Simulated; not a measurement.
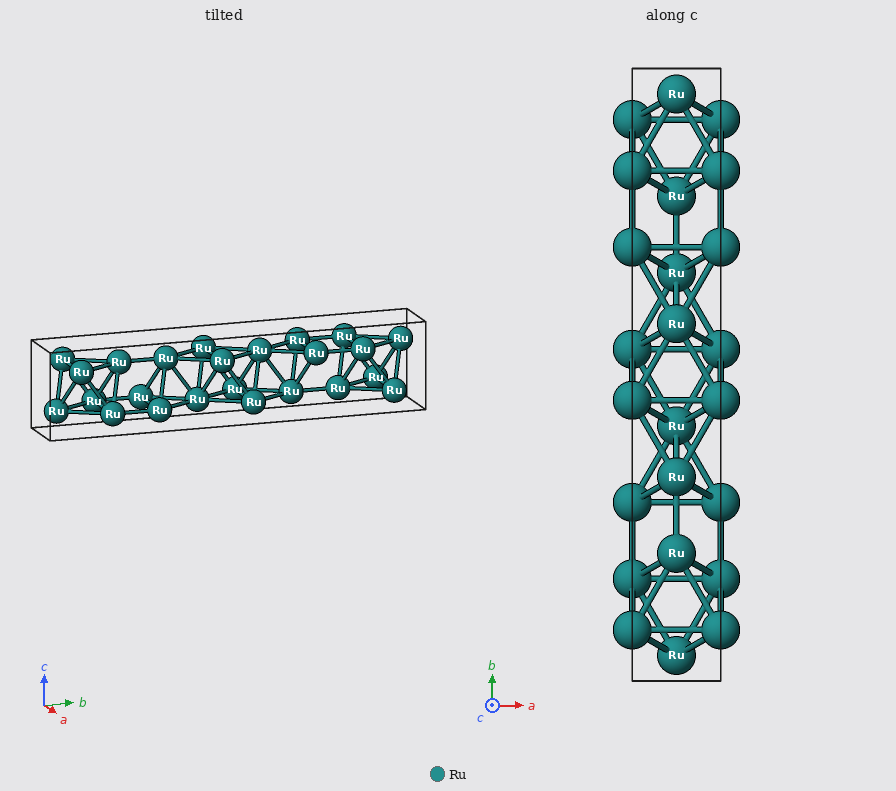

Drawn in the ball-and-stick manner and seen slightly off an axis and along the c axis. The frame is the conventional unit cell; atoms at its boundary are shown with their periodic copies. Cell: a = 2.720 Å, b = 18.845 Å, c = 4.297 Å, α = 90.00°, β = 90.00°, γ = 90.00°.

The element is ruthenium. The lattice is base-centred orthorhombic and the space group Cmcm (No. 63). The cell holds 16 atoms. Neighbours within bonding distance: Ru 9 to 12 (mean 11.0). Some metal-metal contacts may not be counted. The bonds build a three-dimensional framework.

It goes back to a structure as deposited in the Crystallography Open Database. The cell was then strained or its atoms displaced on purpose. An electronic-structure calculation with the program was run on it.

At this level of theory the run's own cell isn't at rest (compressed, at 5 GPa and force components up to 2.4 eV/Å), so its distances can differ from those at equilibrium, the more so the softer the solid.

The PBE single point behind this (8 atoms in its input) took 65 s of wall time on 2 threads of Intel Xeon Platinum 8488C (Sapphire Rapids), with a peak memory of 2.9 GiB. The host was shared, so the time is rough. The program was a development build.
